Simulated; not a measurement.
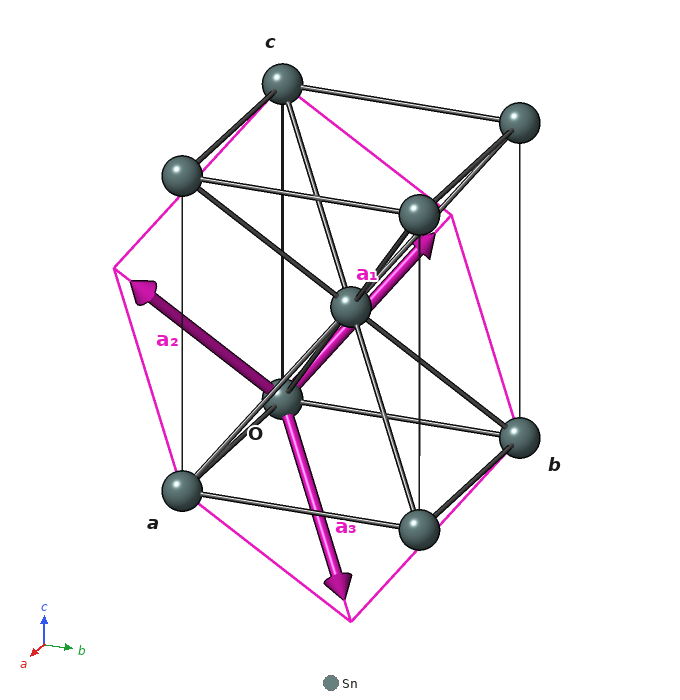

The conventional cell (thin) and a primitive cell (coloured, vectors a₁, a₂, a₃). Crystal: Sn, a calculation's input that goes back to an entry of the Crystallography Open Database (an earlier step may have relaxed or displaced it). All values are computed from the atomic coordinates in the standard setting (tolerance 0.002 Å).

a = 3.481 Å, b = 3.481 Å, c = 4.619 Å, α = 90.00°, β = 90.00°, γ = 90.00°.

Q: What is the centring, and how are the primitive vectors built?

A: I, body-centred tetragonal, with lattice points at (0, 0, 0), (1/2, 1/2, 1/2). a₁ = −1/2 a + 1/2 b + 1/2 c; a₂ = 1/2 a − 1/2 b + 1/2 c; a₃ = 1/2 a + 1/2 b − 1/2 c.

Q: Give the primitive cell's size and content.

A: Edges 3.375, 3.375, 3.375 Å; angles 117.91°, 117.91°, 93.65°; volume 27.98 Å³, 1/2 of the conventional cell; 1 of its 2 atoms.

Time and hardware: a run of the PBE single point behind this took 24 s of wall time on one thread of Arm Neoverse V2. The host was shared, and the program was a development build.
